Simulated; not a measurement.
# KSc2F7: normal modes, part 2 of 3

Aim: for KSc2F7, relax the cell and get the zone-centre phonons.

DFT PBE, scalar-relativistic, plane waves, PAW. The steps go on from the part before.

### 3 Full relaxation

input.yaml reads:

```yaml
crystal:
  lattice:
    - [3.2720679751, -5.2948105332, 0.0]
    - [3.2720679751, 5.2948105332, 0.0]
    - [0.0, 0.0, 4.04834484]
  atoms:
    - { symbol: K, position: [0.0, 0.0, 0.0] }
    - { symbol: Sc, position: [0.30657857, 0.69342143, 0.5] }
    - { symbol: Sc, position: [0.69342143, 0.30657857, 0.5] }
    - { symbol: F, position: [0.29680315, 0.70319685, 0.0] }
    - { symbol: F, position: [0.70319685, 0.29680315, 0.0] }
    - { symbol: F, position: [0.33323063, 0.04528462, 0.5] }
    - { symbol: F, position: [0.66676937, 0.95471538, 0.5] }
    - { symbol: F, position: [0.04528462, 0.33323063, 0.5] }
    - { symbol: F, position: [0.95471538, 0.66676937, 0.5] }
    - { symbol: F, position: [0.5, 0.5, 0.5] }
basis:
  ecutwfc: 420
kpoints:
  mp_grid: { grid: [4, 4, 6] }
hamiltonian:
  xc: pbe
scf:
  occupations: { method: gaussian, width: 0.02 }
output:
  forces: true
  stress: true
  eigenvalues: true
relax:
  adjacent_minimum: "off"
  f_tol: 0.005
  max_steps: 80
  cell: { stress_tol: 0.05 }
```

The run is started by

```sh
dft run input.yaml --threads 2 --pin off --max-ram 5120MiB --backend cpu --events-out ev --progress --plain --runs-dir out
```

Output:

```text
Warning: RAYON_NUM_THREADS=2 ignored (pool sized by the plan → 2); use --threads N
Engine: dft, x86_64-unknown-linux-gnu
Pseudopotentials: kind: paw
Pseudopotential: K, paw, valence charge 9, recommended cutoff 420 eV (normal), K.paw
Pseudopotential: Sc, paw, valence charge 11, recommended cutoff 420 eV (normal), Sc.paw
Pseudopotential: F, paw, valence charge 7, recommended cutoff 420 eV (normal), F.paw
Functional definition: PBE
  parameter kappa = 0.804
  parameter beta = 0.06672455060314922
  exchange = pbe_x(kappa = kappa, mu = beta*pi^2/3)
  correlation = pbe_c(beta = beta)
Crystal: 10 atoms, lattice volume = 140.275 Å³
Basis set: ecut = 420 eV, 2743 PW (Γ), exchange–correlation on 90×90×60 points (8 copies of the dense FFT grid, shifted against one another)
Bands: 50, of which v1, the nominal top of the filled ones, is band 40 counted from 1 (39 counted from 0)
Symmetry: 8 space group operations
Space group: Cmmm (ITA 65), of the structure as read, at distance tolerance 5.2e-5 Å
k-points: 28 of 96
Non-local potential: K, projectors of the file, l = 0: 3, l = 1: 2, l = 2: 2
Non-local potential: Sc, projectors of the file, l = 0: 3, l = 1: 2, l = 2: 3, l = 3: 1
Non-local potential: F, projectors of the file, l = 0: 2, l = 1: 2, l = 2: 1
PAW form: soft (Blöchl's): semilocal exchange-correlation on the pseudo side does not see the compensation charge
PAW one-centre angular grid: K, 110 points (default); XC on 64 Gauss nodes
PAW one-centre angular grid: Sc, 590 points (default); XC on 64 Gauss nodes
PAW one-centre angular grid: F, 110 points (default); XC on 64 Gauss nodes
Initial density: superposition of atomic densities (neutral atoms: chi_scale 0, normalization atom), corrected by the library's trained network
Initial wavefunctions: pseudopotential atomic-orbital guess
Functional: x = pbe(κ = 0.804, μ = 0.2195149727645171), c = pbe(β = 0.06672455060314922)
SCF iter   1: F=—  HF=-11486.020755 eV  |F-HF|=—  |Δ(HF+E_count)|=         —  Δρ=1.77e-3  dr2=3.33e-3  ethr=1.77e-3  ⟨swp⟩=6.4  Hψ=5538  notcnv=0
preconditioner: auto → Resta (q_TF=auto, 2.485 Å⁻¹)  ε∞=3.5  [insulator: Δε(μ)=5.831 eV  Ē_g=17.328 eV  σ=0.020 eV  W_gap=1.00  n_scr=36 (ndim 8)  ℏωp=27.3 eV  f_vac=0.154  D(μ)=0.00/eV (n_scr^D=0)  ε∞_Penn≈3.5]
SCF iter   2: F=—  HF=-11486.021311 eV  |F-HF|=—  |Δ(HF+E_count)|=   5.56e-4  Δρ=8.95e-4  dr2=5.42e-4  ethr=4.17e-6  ⟨swp⟩=2.0  Hψ=2346  notcnv=0  defer=92
SCF iter   3: F=—  HF=-11486.021674 eV  |F-HF|=—  |Δ(HF+E_count)|=   3.63e-4  Δρ=4.03e-4  dr2=1.82e-4  ethr=6.78e-7  ⟨swp⟩=2.1  Hψ=2302  notcnv=0  defer=92
SCF iter   4: F=—  HF=-11486.021798 eV  |F-HF|=—  |Δ(HF+E_count)|=   1.24e-4  Δρ=6.95e-5  dr2=5.53e-6  ethr=2.27e-7  ⟨swp⟩=2.0  Hψ=2271  notcnv=0  defer=92
SCF iter   5: F=—  HF=-11486.022454 eV  |F-HF|=—  |Δ(HF+E_count)|=   6.56e-4  Δρ=4.39e-5  dr2=1.81e-6  ethr=6.91e-9  ⟨swp⟩=2.5  Hψ=2442  notcnv=0  defer=92
SCF iter   6: F=—  HF=-11486.022454 eV  |F-HF|=—  |Δ(HF+E_count)|=   9.66e-8  Δρ=1.64e-5  dr2=2.29e-7  ethr=2.26e-9  ⟨swp⟩=2.0  Hψ=2151  notcnv=0  defer=92
SCF iter   7: F=-11486.022454 eV  HF=-11486.022454 eV  |F-HF|=1.66e-8  |Δ(HF+E_count)|=   4.70e-8  Δρ=3.24e-6  dr2=1.57e-8  ethr=1.25e-10  ⟨swp⟩=8.0  Hψ=5201  notcnv=0
SCF 1 converged in 7 iterations: F = -11486.022454 eV  dr2 = 1.57e-8
relax step   1: F+E_penalty+E_count = -11486.02245395 eV  Δ(F+E_penalty+E_count) = +0.000e0 eV  max|allowed force component| = 4.084e-2 eV/Å  Δτ_max = 0.0000 Å  P = +2.617 GPa  Ω = 140.275 Å³  (7 SCF iters, dr2 threshold 1.00e-7 eV, accepted)
Crystal: 10 atoms, lattice volume = 144.350 Å³
Basis set: ecut = 420 eV, 2827 PW (Γ), exchange–correlation on 90×90×60 points (8 copies of the dense FFT grid, shifted against one another)
Initial density: handed on by an earlier stage of this run
Initial wavefunctions: those handed on with the density
iter 1 solved again at ethr=2.03e-5 eV; its pass at ethr=3.10e-3 eV (dr2=1.62e-2 eV) is discarded
SCF iter   1: F=—  HF=-11486.042463 eV  |F-HF|=—  |Δ(HF+E_count)|=         —  Δρ=3.33e-3  dr2=1.65e-2  ethr=2.03e-5  ⟨swp⟩=2.3  Hψ=5840  notcnv=0
preconditioner: auto → Resta (q_TF=auto, 2.473 Å⁻¹)  ε∞=3.4  [insulator: Δε(μ)=5.834 eV  Ē_g=17.261 eV  σ=0.020 eV  W_gap=1.00  n_scr=36 (ndim 8)  ℏωp=26.9 eV  f_vac=0.171  D(μ)=0.00/eV (n_scr^D=0)  ε∞_Penn≈3.4]
SCF iter   2: F=—  HF=-11486.037756 eV  |F-HF|=—  |Δ(HF+E_count)|=   4.71e-3  Δρ=1.69e-3  dr2=3.40e-3  ethr=2.03e-5  ⟨swp⟩=2.8  Hψ=2574  notcnv=0  defer=1
SCF iter   3: F=—  HF=-11486.036830 eV  |F-HF|=—  |Δ(HF+E_count)|=   9.26e-4  Δρ=7.12e-4  dr2=6.53e-4  ethr=4.25e-6  ⟨swp⟩=2.1  Hψ=2272  notcnv=0  defer=1
SCF iter   4: F=—  HF=-11486.037377 eV  |F-HF|=—  |Δ(HF+E_count)|=   5.46e-4  Δρ=2.01e-4  dr2=8.84e-5  ethr=8.16e-7  ⟨swp⟩=2.0  Hψ=1968  notcnv=0  defer=1
SCF iter   5: F=—  HF=-11486.037381 eV  |F-HF|=—  |Δ(HF+E_count)|=   3.97e-6  Δρ=5.88e-5  dr2=7.21e-6  ethr=1.10e-7  ⟨swp⟩=2.0  Hψ=1917  notcnv=0  defer=1
SCF iter   6: F=-11486.037383 eV  HF=-11486.037384 eV  |F-HF|=3.89e-7  |Δ(HF+E_count)|=   2.99e-6  Δρ=3.02e-5  dr2=9.37e-7  ethr=1.25e-9  ⟨swp⟩=3.7  Hψ=5001  notcnv=0
SCF 2 converged in 6 iterations: F = -11486.037383 eV  dr2 = 9.37e-7
relax step   2: F+E_penalty+E_count = -11486.03738331 eV  Δ(F+E_penalty+E_count) = -1.493e-2 eV  max|allowed force component| = 1.541e-1 eV/Å  Δτ_max = 0.0270 Å  P = +0.393 GPa  Ω = 144.350 Å³  energy of the carried Pulay correction = -1.434e-2 eV  (6 SCF iters, dr2 threshold 1.00e-6 eV, accepted)
Crystal: 10 atoms, lattice volume = 144.422 Å³
iter 1 solved again at ethr=5.10e-7 eV; its pass at ethr=3.10e-3 eV (dr2=4.08e-4 eV) is discarded
SCF iter   1: F=—  HF=-11486.040932 eV  |F-HF|=—  |Δ(HF+E_count)|=         —  Δρ=8.74e-4  dr2=4.45e-4  ethr=5.10e-7  ⟨swp⟩=2.0  Hψ=5816  notcnv=0
preconditioner: auto → Resta (q_TF=auto, 2.472 Å⁻¹)  ε∞=3.5  [insulator: Δε(μ)=5.770 eV  Ē_g=17.171 eV  σ=0.020 eV  W_gap=1.00  n_scr=36 (ndim 8)  ℏωp=26.9 eV  f_vac=0.166  D(μ)=0.00/eV (n_scr^D=0)  ε∞_Penn≈3.5]
SCF iter   2: F=—  HF=-11486.041491 eV  |F-HF|=—  |Δ(HF+E_count)|=   5.60e-4  Δρ=3.95e-4  dr2=8.91e-5  ethr=5.10e-7  ⟨swp⟩=2.0  Hψ=1971  notcnv=0
SCF iter   3: F=—  HF=-11486.041480 eV  |F-HF|=—  |Δ(HF+E_count)|=   1.14e-5  Δρ=1.51e-4  dr2=1.76e-5  ethr=1.11e-7  ⟨swp⟩=2.0  Hψ=2189  notcnv=0
SCF iter   4: F=—  HF=-11486.041477 eV  |F-HF|=—  |Δ(HF+E_count)|=   2.74e-6  Δρ=3.62e-5  dr2=1.91e-6  ethr=2.20e-8  ⟨swp⟩=2.1  Hψ=2169  notcnv=0
SCF iter   5: F=-11486.041477 eV  HF=-11486.041477 eV  |F-HF|=1.25e-8  |Δ(HF+E_count)|=   6.51e-8  Δρ=8.89e-6  dr2=2.26e-7  ethr=1.25e-9  ⟨swp⟩=4.9  Hψ=4246  notcnv=0
the search or the solves at the SCF's close seem to have found levels that the self-consistency loop had missed (the run counts 1). By its estimate they hold under 1e-12 electrons; where the run keeps them, the occupations were computed again with them
SCF 3 converged in 5 iterations: F = -11486.041477 eV  dr2 = 2.26e-7
relax step   3: F+E_penalty+E_count = -11486.04147726 eV  Δ(F+E_penalty+E_count) = -4.094e-3 eV  max|allowed force component| = 2.432e-2 eV/Å  Δτ_max = 0.0094 Å  P = +0.064 GPa  Ω = 144.422 Å³  energy of the carried Pulay correction = -1.459e-2 eV  (5 SCF iters, dr2 threshold 1.00e-6 eV, accepted)
[... 10 lines left out ...]
relax step   4: F+E_penalty+E_count = -11486.04145949 eV  Δ(F+E_penalty+E_count) = +1.776e-5 eV  max|allowed force component| = 8.898e-3 eV/Å  Δτ_max = 0.0036 Å  P = -0.016 GPa  Ω = 144.494 Å³  energy of the carried Pulay correction = -1.484e-2 eV  (5 SCF iters, dr2 threshold 9.76e-8 eV, accepted)
[... 10 lines left out ...]
relax step   5: F+E_penalty+E_count = -11486.04155808 eV  Δ(F+E_penalty+E_count) = -9.858e-5 eV  max|allowed force component| = 1.402e-2 eV/Å  Δτ_max = 0.0057 Å  P = +0.017 GPa  Ω = 144.480 Å³  energy of the carried Pulay correction = -1.479e-2 eV  (6 SCF iters, dr2 threshold 4.95e-9 eV, accepted)
[... 9 lines left out ...]
relax step   6: F+E_penalty+E_count = -11486.04150082 eV  Δ(F+E_penalty+E_count) = +5.725e-5 eV  max|allowed force component| = 6.056e-4 eV/Å  Δτ_max = 0.0010 Å  P = -0.001 GPa  Ω = 144.502 Å³  energy of the carried Pulay correction = -1.487e-2 eV  (5 SCF iters, dr2 threshold 1.23e-8 eV, accepted)
[... 10 lines left out ...]
relax step   7: F+E_penalty+E_count = -11486.05953738 eV  Δ(F+E_penalty+E_count) = -1.804e-2 eV  max|allowed force component| = 6.862e-4 eV/Å  Δτ_max = 0.0000 Å  P = +0.268 GPa  Ω = 144.502 Å³  stress off target by 3.37e-1 GPa  SCF on the basis re-selected at this cell (its energy is not comparable with the rows above)  (7 SCF iters)
[... 11 lines left out ...]
relax step   8: F+E_penalty+E_count = -11486.05827577 eV  Δ(F+E_penalty+E_count) = +1.262e-3 eV  max|allowed force component| = 9.590e-4 eV/Å  Δτ_max = 0.0025 Å  P = +0.021 GPa  Ω = 144.994 Å³  energy of the carried Pulay correction = -1.758e-3 eV  (5 SCF iters, dr2 threshold 2.84e-7 eV, accepted)
iter 1 solved again at ethr=2.90e-7 eV; its pass at ethr=3.10e-3 eV (dr2=2.32e-4 eV) is discarded
SCF iter   1: F=—  HF=-11486.059201 eV  |F-HF|=—  |Δ(HF+E_count)|=         —  Δρ=4.06e-5  dr2=4.63e-7  ethr=2.90e-7  ⟨swp⟩=3.0  Hψ=8167  notcnv=0
preconditioner: auto → Resta (q_TF=auto, 2.471 Å⁻¹)  ε∞=3.5  [insulator: Δε(μ)=5.758 eV  Ē_g=17.148 eV  σ=0.020 eV  W_gap=1.00  n_scr=36 (ndim 8)  ℏωp=26.9 eV  f_vac=0.169  D(μ)=0.00/eV (n_scr^D=0)  ε∞_Penn≈3.5]
SCF iter   2: F=—  HF=-11486.059902 eV  |F-HF|=—  |Δ(HF+E_count)|=   7.01e-4  Δρ=1.96e-5  dr2=1.66e-7  ethr=5.79e-10  ⟨swp⟩=3.0  Hψ=2587  notcnv=0
SCF iter   3: F=—  HF=-11486.059904 eV  |F-HF|=—  |Δ(HF+E_count)|=   2.36e-6  Δρ=8.93e-6  dr2=5.02e-8  ethr=2.07e-10  ⟨swp⟩=2.0  Hψ=2241  notcnv=0
SCF iter   4: F=—  HF=-11486.059905 eV  |F-HF|=—  |Δ(HF+E_count)|=   5.45e-7  Δρ=2.72e-6  dr2=1.12e-8  ethr=6.27e-11  ⟨swp⟩=2.0  Hψ=1950  notcnv=0
SCF iter   5: F=—  HF=-11486.059905 eV  |F-HF|=—  |Δ(HF+E_count)|=   1.12e-9  Δρ=1.21e-6  dr2=1.81e-9  ethr=1.40e-11  ⟨swp⟩=2.0  Hψ=2094  notcnv=0
SCF iter   6: F=—  HF=-11486.059905 eV  |F-HF|=—  |Δ(HF+E_count)|=   5.53e-9  Δρ=7.86e-7  dr2=6.90e-10  ethr=2.27e-12  ⟨swp⟩=2.0  Hψ=2218  notcnv=0
SCF iter   7: F=-11486.059905 eV  HF=-11486.059905 eV  |F-HF|=1.82e-12  |Δ(HF+E_count)|=  6.55e-11  Δρ=6.68e-8  dr2=5.04e-12  ethr=1.00e-12  ⟨swp⟩=2.9  Hψ=4756  notcnv=0
SCF 9 converged in 7 iterations: F = -11486.059905 eV  dr2 = 5.04e-12
relax step   9: F+E_penalty+E_count = -11486.05990500 eV  Δ(F+E_penalty+E_count) = -1.629e-3 eV  max|allowed force component| = 9.357e-4 eV/Å  Δτ_max = 0.0000 Å  P = +0.033 GPa  Ω = 144.994 Å³  stress off target by 4.75e-2 GPa  SCF on the basis re-selected at this cell (its energy is not comparable with the rows above)  (7 SCF iters)
basis re-selected at this cell: Δ(F+E_penalty+E_count) = -1.629e-3 eV, ΔP = +0.012 GPa vs the last step (what re-selecting the basis moved, of the pressure what is left beyond the Pulay correction that the steps carried, after the strain that the cell walked since its last selection, with what the two solves' SCF thresholds leave and, on support functions, any second-order correction that the steps lacked; it is no measure of the basis error at this ecutwfc). This SCF's stress stands 4.75e-2 GPa from its target on what of the cell is left free (relax.cell.stress_tol is 5.00e-2 GPa) and its largest allowed force component is 9.36e-4 eV/Å (relax.f_tol is 5.00e-3 eV/Å): within both
SCF converged after 7 iterations
Free energy (F): -11486.059905 eV
Harris-Foulkes:  -11486.059905 eV  (|F-HF|=1.82e-12)
Internal energy: -11486.059905 eV  (E = F + TS)
E sigma→0 (E₀):  -11486.059905 eV
Fermi energy:    4.849336 eV
--- Per-component energies (eV) ---
  E_band       = -781.607916
  E_kinetic    = 2225.090505
  E_local      = -7126.549152  (includes V_loc(G=0)·N_el)
  E_nonlocal   = 679.123110
  E_hartree    = 2651.123163
  E_xc         = -907.139776
  E_vxc        = -1145.159763  (∫ρ·V_xc dr)
  E_paw        = -4092.131111  (= ΣΔE_a)
  E_vpaw       = -716.373490  (= ΣTr[D̂ρ^β])
  E_aug_tail   = 0.014590  (compensation charges beyond the density's cutoff)
  E_ewald      = -4915.591234
  E_smearing   = -0.000000  (= −TS)
  E_closure    = 0.000000  (closes the sum)
  Σ components = -11486.059905   (vs F -11486.059905, Δ=0.00e0)
--- Forces (eV/Å), atoms counted from 1 ---
  atom   1  K     -0.00000000     0.00000000     0.00000000
  atom   2  Sc     0.00000000    -0.00036668     0.00000000
  atom   3  Sc     0.00000000     0.00036668     0.00000000
  atom   4  F      0.00000000    -0.00018783     0.00000000
  atom   5  F      0.00000000     0.00018783     0.00000000
  atom   6  F      0.00093570     0.00000909     0.00000000
  atom   7  F     -0.00093570    -0.00000909    -0.00000000
  atom   8  F      0.00093570    -0.00000909     0.00000000
  atom   9  F     -0.00093570     0.00000909    -0.00000000
  atom  10  F      0.00000000     0.00000000     0.00000000
  max |Σ_I F_I| component: 3.25e-19 eV/Å
--- Stress (GPa, compression-positive) ---
        0.018485       0.000000      -0.000000
        0.000000       0.047452       0.000000
       -0.000000       0.000000       0.032924
  P = ⅓ Tr σ = 0.0330 GPa (0.330 kbar)
--- Band table (eV; the first three rows and the last of 28) ---
  k-point 0: bands = ["-44.5879", "-44.5741", "-23.8075", "-23.4696", "-23.3324", "-23.2833", "-23.2715", "-23.2659", "-23.1221", "-18.6059", "-18.5302", "-18.1912", "-17.5406", "-17.4868", "-17.4131", "-17.3711", "-7.3112", "-7.3096", "-7.1946", "-1.1998", "-1.0332", "-0.3823", "-0.2197", "-0.2117", "-0.0546", "0.0984", "0.1070", "0.2468", "0.5694", "0.6436", "0.6752", "0.7566", "0.9237", "0.9492", "1.0312", "1.0954", "1.2683", "1.7614", "1.8810", "1.9403", "7.9616", "8.0559", "8.1171", "8.1839", "9.0402", "9.0709", "9.2766", "9.3267", "9.6571", "9.7932"]
  k-point 1: bands = ["-44.5870", "-44.5732", "-23.8041", "-23.4685", "-23.3812", "-23.3678", "-23.3308", "-23.2645", "-23.1213", "-18.4387", "-18.3467", "-18.1760", "-17.5382", "-17.4849", "-17.4125", "-17.3697", "-7.3184", "-7.3122", "-7.2235", "-1.2029", "-0.9957", "-0.6754", "-0.4693", "-0.3247", "-0.2199", "0.0033", "0.0496", "0.1146", "0.3920", "0.4025", "0.6539", "0.7317", "0.8881", "1.1246", "1.1807", "1.2066", "1.2843", "1.7476", "1.8666", "1.9330", "8.1335", "8.2053", "8.2608", "8.3377", "9.0506", "9.3397", "9.3946", "9.7202", "9.8035", "9.8634"]
  k-point 2: bands = ["-44.5853", "-44.5714", "-23.7976", "-23.5582", "-23.5438", "-23.4662", "-23.3297", "-23.2625", "-23.1197", "-18.2615", "-17.9981", "-17.9888", "-17.5335", "-17.4811", "-17.4114", "-17.3669", "-7.3331", "-7.3173", "-7.2802", "-1.3078", "-1.3050", "-1.1115", "-0.9016", "-0.6393", "-0.2863", "-0.1341", "-0.0729", "0.1537", "0.1672", "0.2821", "0.4217", "0.4507", "0.9783", "1.2995", "1.3314", "1.3719", "1.3755", "1.7182", "1.8387", "1.9219", "8.4777", "8.5308", "8.5785", "8.6643", "9.0707", "9.4416", "9.4817", "9.8130", "10.4071", "10.7930"]
  k-point 27: bands = ["-44.5831", "-44.5718", "-23.7933", "-23.6402", "-23.6262", "-23.4679", "-23.3951", "-23.1973", "-23.1170", "-18.0775", "-17.8379", "-17.8136", "-17.6346", "-17.4938", "-17.4415", "-17.3983", "-7.3386", "-7.3226", "-7.2908", "-1.6157", "-1.5822", "-0.8742", "-0.8134", "-0.7687", "-0.6736", "-0.6177", "-0.2427", "-0.0737", "0.3029", "0.3642", "0.7508", "0.7933", "1.1624", "1.1849", "1.2796", "1.3286", "1.3426", "1.4591", "1.9319", "1.9705", "8.4564", "8.6717", "8.7511", "8.8315", "8.9428", "8.9798", "9.8842", "10.2967", "11.0751", "11.1870"]
--- Relaxed structure (7 steps of the walk, 7 accepted, 2 SCFs on fresh bases) ---
  F+E_penalty+E_count = -11486.05990500 eV   max|allowed force component| = 9.357e-4 eV/Å   (the final SCF, on the basis selected at the relaxed cell)
  cell:  # Å, volume = 144.9942 Å³
    - [3.2972196353933763, -5.3877037035893585, -7.529230501119409e-18]
    - [3.2972196353933763, 5.3877037035893585, 7.529230501119409e-18]
    - [-6.002302751896122e-34, 5.7567539494101146e-18, 4.081024362299302]
  atoms:
    - { symbol: K, position: [9.754340559470121e-21, -2.300837049694231e-20, -2.2299969422355743e-35] }
    - { symbol: Sc, position: [0.3077259847844628, 0.6922740152155374, 0.49999999999999994] }
    - { symbol: Sc, position: [0.6922740152155374, 0.3077259847844628, 0.49999999999999994] }
    - { symbol: F, position: [0.29997291900361245, 0.7000270809963876, -4.602679868815686e-19] }
    - { symbol: F, position: [0.7000270809963876, 0.29997291900361245, 4.602679868815686e-19] }
    - { symbol: F, position: [0.33496461382904746, 0.04332766106042035, 0.49999999999999994] }
    - { symbol: F, position: [0.6650353861709527, 0.9566723389395798, 0.49999999999999994] }
    - { symbol: F, position: [0.04332766106042035, 0.33496461382904746, 0.49999999999999994] }
    - { symbol: F, position: [0.9566723389395798, 0.6650353861709527, 0.49999999999999994] }
    - { symbol: F, position: [0.5, 0.5, 0.49999999999999994] }
```

Wall time 27 s (2 threads of Intel Xeon 6975P-C (Granite Rapids), shared host); peak memory 0.56 GiB.

Step by step:

```
step  E - E(step 1) (eV/cell)  largest force component (eV/Å)  pressure (GPa)  volume (Å³)
   1                   0.0000                          0.0408            2.62       140.28
   2                  -0.0149                          0.1541            0.39       144.35
   3                  -0.0190                          0.0243            0.06       144.42
   4                  -0.0190                          0.0089           -0.02       144.49
   5                  -0.0191                          0.0140            0.02       144.48
   6                  -0.0190                          0.0006            0.00       144.50
   7                  -0.0371                          0.0007            0.27       144.50
   8                  -0.0358                          0.0010            0.02       144.99
   9                  -0.0375                          0.0009            0.03       144.99
```

Step 1 is the start. Steps 7, 9 each repeat the geometry before them on a plane-wave basis chosen anew, so the energy can jump there without any move.

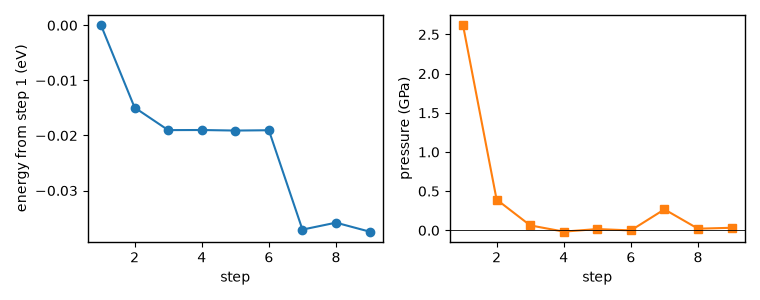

Energy and pressure along the relaxation.

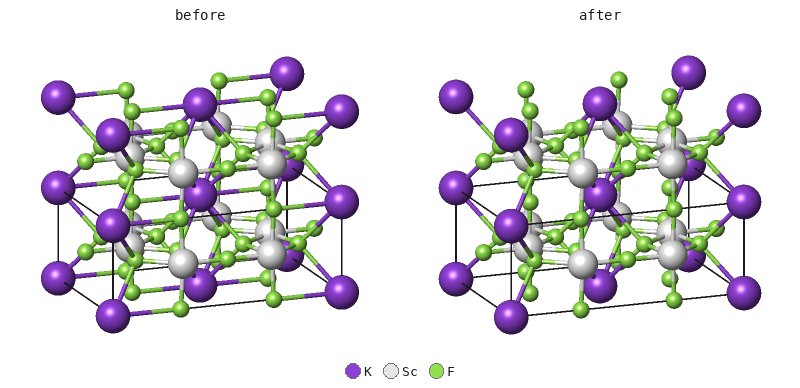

Before and after, at one scale.

Lengths and angles in the start's conventional setting:

|  | before | after | change |
| --- | --- | --- | --- |
| a (Å) | 6.544 | 6.594 | +0.8 % |
| b (Å) | 10.590 | 10.775 | +1.8 % |
| c (Å) | 4.048 | 4.081 | +0.8 % |
| volume (Å³/atom) | 14.03 | 14.50 | +3.4 % |
| shortest distance (Å) | 2.027 | 2.042 | +0.8 % |
| space group (0.01 Å) | Cmmm | Cmmm | same |

The run keeps the 8 symmetry operations of the start, so it could not have lowered the symmetry.

(Part 2 of 3 ends here.)
